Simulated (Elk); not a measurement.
**A series of single points on GaSb**

System: GaSb (2 atoms in the cell).
Method: Kohn-Sham DFT of a periodic cell, PBEsol, APW+lo converged, no spin polarisation (Elk 11.2.3 (patched build)).

The 7 runs differ only in the geometry, by an even scaling of the cell at fixed fractional positions. The structure derives from an entry of the Crystallography Open Database.

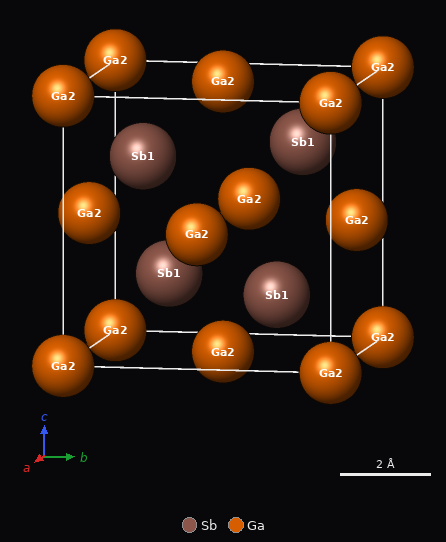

Figure 1. The structure of run 4 (spheres-only view of the cell 4 times as large as that of the calculation, set on its symmetry axes, seen slightly off an axis; atoms are numbered from 1 in the order of the input). An atom can appear more than once, as a periodic image.

### The input (elk.in) of run 4
```
tasks
  0

xctype
  22

rgkmax
  10.0

gmaxvr
  20.0

lmaxapw
  10

lmaxo
  8

nrmtscf
  1.5

nxlo
  2

lorbcnd
  .true.

nempty
  8

epspot
  1e-06

epsengy
  1e-05

maxscl
  120

stype
  3

swidth
  0.001837466

tforce
  .true.

sppath
  './'

avec
  0.00000000000 5.78067221523 5.78067221523
  5.78067221523 0.00000000000 5.78067221523
  5.78067221523 5.78067221523 0.00000000000

atoms
  2
  'Sb.in'
  1
  0.7500000000 0.7500000000 0.7500000000   0.000 0.000 0.000
  'Ga.in'
  1
  0.0000000000 0.0000000000 0.0000000000   0.000 0.000 0.000

ngridk
  8 8 8
```

### Species file Sb.in of run 4
```
 'Sb'                                       : spsymb
 'antimony'                                 : spname
  -51.0000                                  : spzn
   221954.9021                              : spmass
  0.280056E-06    2.4400    44.3358    600    : rminsp, rmt, rmaxsp, nrmt
  17                                        : nstsp
   1   0   1   2.00000  T                   : nsp, lsp, ksp, occsp, spcore
   2   0   1   2.00000  T
   2   1   1   2.00000  T
   2   1   2   4.00000  T
   3   0   1   2.00000  T
   3   1   1   2.00000  T
   3   1   2   4.00000  T
   3   2   2   4.00000  T
   3   2   3   6.00000  T
   4   0   1   2.00000  T
   4   1   1   2.00000  T
   4   1   2   4.00000  T
   4   2   2   4.00000  F
   4   2   3   6.00000  F
   5   0   1   2.00000  F
   5   1   1   1.00000  F
   5   1   2   2.00000  F
   1                                        : apword
    0.1500   0  F                           : apwe0, apwdm, apwve
   0                                        : nlx
   5                                        : nlorb
   0   2                                    : lorbl, lorbord
    0.1500   0  F                           : lorbe0, lorbdm, lorbve
    0.1500   1  F
   1   2                                    : lorbl, lorbord
    0.1500   0  F                           : lorbe0, lorbdm, lorbve
    0.1500   1  F
   2   2                                    : lorbl, lorbord
    0.1500   0  F                           : lorbe0, lorbdm, lorbve
    0.1500   1  F
   2   2                                    : lorbl, lorbord
    0.1500   0  F                           : lorbe0, lorbdm, lorbve
   -1.2137   0  T
   0   2                                    : lorbl, lorbord
    0.1500   0  F                           : lorbe0, lorbdm, lorbve
   -0.4804   0  T
```

### Species file Ga.in of run 4
```
 'Ga'                                       : spsymb
 'gallium'                                  : spname
  -31.0000                                  : spzn
   127097.2539                              : spmass
  0.359211E-06    2.2500    55.5610    500    : rminsp, rmt, rmaxsp, nrmt
  11                                        : nstsp
   1   0   1   2.00000  T                   : nsp, lsp, ksp, occsp, spcore
   2   0   1   2.00000  T
   2   1   1   2.00000  T
   2   1   2   4.00000  T
   3   0   1   2.00000  T
   3   1   1   2.00000  T
   3   1   2   4.00000  T
   3   2   2   4.00000  F
   3   2   3   6.00000  F
   4   0   1   2.00000  F
   4   1   1   1.00000  F
   1                                        : apword
    0.1500   0  F                           : apwe0, apwdm, apwve
   0                                        : nlx
   4                                        : nlorb
   0   2                                    : lorbl, lorbord
    0.1500   0  F                           : lorbe0, lorbdm, lorbve
    0.1500   1  F
   1   2                                    : lorbl, lorbord
    0.1500   0  F                           : lorbe0, lorbdm, lorbve
    0.1500   1  F
   2   2                                    : lorbl, lorbord
    0.1500   0  F                           : lorbe0, lorbdm, lorbve
    0.1500   1  F
   2   2                                    : lorbl, lorbord
    0.1500   0  F                           : lorbe0, lorbdm, lorbve
   -0.7036   0  T
```

Command:
```bash
OMP_NUM_THREADS=2 elk
```

Lattice vectors (Å) and fractional positions of run 4:
```
   0.000000    3.059000    3.059000
   3.059000    0.000000    3.059000
   3.059000    3.059000    0.000000
Sb  0.750000  0.750000  0.750000
Ga  0.000000  0.000000  0.000000
```

Run 3 differs from it as follows:
```diff
-  0.00000000000 5.78067221523 5.78067221523
-  5.78067221523 0.00000000000 5.78067221523
-  5.78067221523 5.78067221523 0.00000000000
+  0.00000000000 5.74187458851 5.74187458851
+  5.74187458851 0.00000000000 5.74187458851
+  5.74187458851 5.74187458851 0.00000000000
```

### Results, with one run withheld

```csv
run,volume per atom (Å³),"free energy per atom, from the lowest run given (meV)",gap on the mesh (eV)
1,26.907,16.60,0.43
2,27.480,6.74,0.28
3,28.052,?,?
4,28.625,0.00,0.00
5,29.197,2.23,0.00
6,29.770,7.67,0.00
7,30.342,16.06,0.00
```

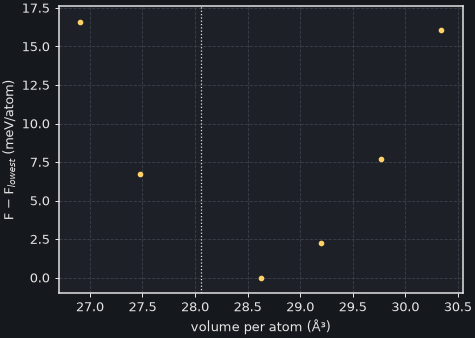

Figure 2. Free energy per atom of the runs given; the dotted line marks run 3.

Fit the runs given and predict run 3.

A cubic polynomial in V^(−2/3) (the Birch–Murnaghan form), fitted to the 6 runs given, misses them by at most 0.02 meV per atom. With x = V^(−2/3) − 0.10674 Å⁻², it reads F = 0.052743 − 567.62 x + 8.893e+05 x² + 1.3261e+06 x³ (meV per atom). At run 3 it gives 1.37 meV per atom, and the run itself gives 1.37. The fit has its minimum at 28.547 Å³ per atom, where V d²F/dV² gives 50.9 GPa: the bulk modulus at this level, since symmetry fixes the shape and the positions. The gap on the mesh lies between 0.00 eV (run 4) and 0.43 eV (run 1); run 3 has 0.13 eV. These are gaps of this functional on this mesh, which can miss the band edges; they aren't the measured gap.

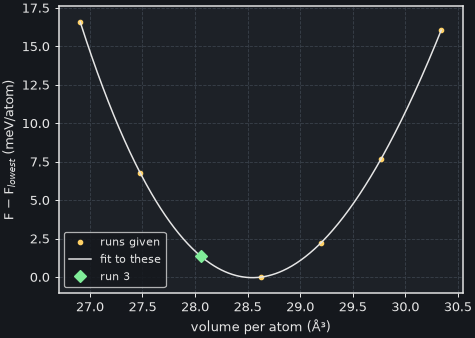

Figure 3. The fit and the withheld run.

### End of the output (run 3)
```
[...]
 interstitial                :    3.945433915
 muffin-tins (core leakage)
  species : 1 (Sb)
   atom 1                    :    48.67363192     (  0.1844625611E-02)
  species : 2 (Ga)
   atom 1                    :    29.38093417     (  0.1663864281E-02)
 total in muffin-tins        :    78.05456609
 total calculated charge     :    81.99653364
 total charge                :    82.00000000
 error                       :   0.3466359334E-02

┌──────────────────────────────┐
│ Self-consistent loop stopped │
└──────────────────────────────┘

Warning : core states of species 1 leak from the muffin-tin :   0.1844625611E-02

Warning : core states of species 2 leak from the muffin-tin :   0.1663864281E-02

Wrote STATE.OUT

Warning : forces can be off the total's slope at a low rgkmax or by a GGA

Forces :
 species :    1 (Sb)
  atom :    1
   Hellmann-Feynman          :    -0.00000000   -0.00000000    0.00000000
   IBS                       :     0.00000000    0.00000000    0.00000000
   total force               :    -0.00000000    0.00000000    0.00000000
   total magnitude           :     0.00000000
 species :    2 (Ga)
  atom :    1
   Hellmann-Feynman          :     0.00000000    0.00000000   -0.00000000
   IBS                       :    -0.00000000   -0.00000000    0.00000000
   total force               :     0.00000000   -0.00000000   -0.00000000
   total magnitude           :     0.00000000
```

The program warns: core states of species 1 leak from the muffin-tin; core states of species 2 leak from the muffin-tin; forces can be off the total's slope: 2 to 8 per cent in diamond at rgkmax 7 and under, 4e-4 Ha/bohr in iron by PBE: check them with a larger rgkmax.

Cost: 7 timed runs behind this (PBEsol equation of state; inputs of 2 atoms) needed 2.3 to 2.9 min of wall time each (median 2.6 min), on 2 threads of Arm Neoverse V2. The hosts were shared with other jobs, which can slow a run.
